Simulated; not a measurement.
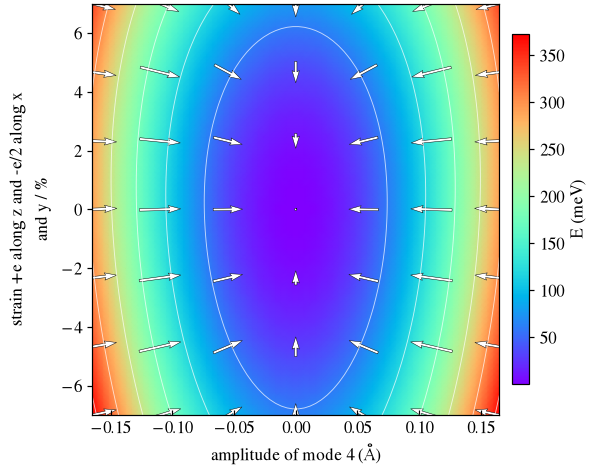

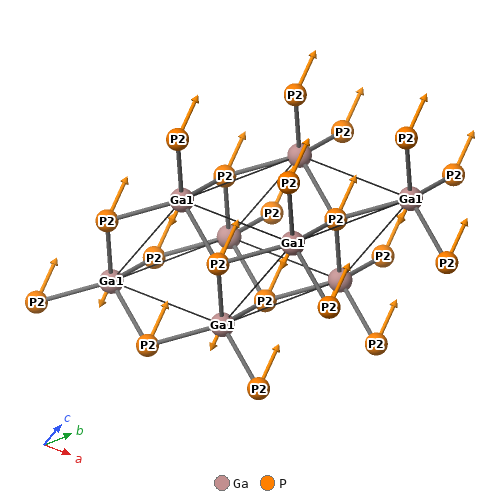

Energy landscape of GaP (F-43m, No. 216; 2 atoms in the cell). 
- The energy is mapped over a normal mode and a strain (zone-centre modes of the 2-atom cell of this scan).
- The first coordinate is: amplitude of mode 4 (365 cm⁻¹), largest displacement in the unstrained cell; the second: strain +e along z and -e/2 along x and y.
- Nothing is relaxed (the pattern is fixed in fractional coordinates).
- Grid: 7 × 7 points; 28 points were computed and 21 follow by symmetry.
- Points are written as (first, second).
- Energies are in meV per cell, from the lowest grid point.
- All numbers below come from DFT LDA, scalar-relativistic, plane waves, PAW. Settings: cutoff 420 eV, k-mesh 10×10×10, gaussian smearing 0.05 eV, no spin polarisation.

The picture shows a smooth colour map with a few white contour lines, arrows along the force (downhill), their lengths compressed. Between grid points the surface is interpolated. The second picture is the structure at the lowest point

**Summarise what can be read from the map.**

The lowest grid point is at (0.000 Å, 0.00 %). No other kind of well shows on this grid. The highest grid point, (−0.165 Å, −7.00 %), lies 372 meV above the lowest.

The input of one point:

```yaml
crystal:
  lattice:
    - [0.0, 2.6957057122, 2.6957057122]
    - [2.6957057122, 0.0, 2.6957057122]
    - [2.6957057122, 2.6957057122, 0.0]
  atoms:
    - { symbol: Ga, position: [0.0, 0.0, 0.0] }
    - { symbol: P, position: [0.75, 0.75, 0.75] }
basis:
  ecutwfc: 420
kpoints:
  mp_grid: { grid: [10, 10, 10] }
hamiltonian:
  xc: lda
  pseudopotentials: { kind: paw, paw: { folder: soft_1 } }
scf:
  occupations: { method: gaussian, width: 0.05 }
output:
  forces: true
  stress: true
  eigenvalues: true
```

Each point was launched as `dft run input.yaml --threads 1 --pin off --max-ram 2048MiB --backend cpu --events-out ev --progress --plain --runs-dir out`. Time for the 28 points that were run: 6 min on 1 thread of Intel(R) Xeon(R) Platinum 8259CL CPU @ 2.50GHz (Skylake/Cascade Lake), on a shared host.
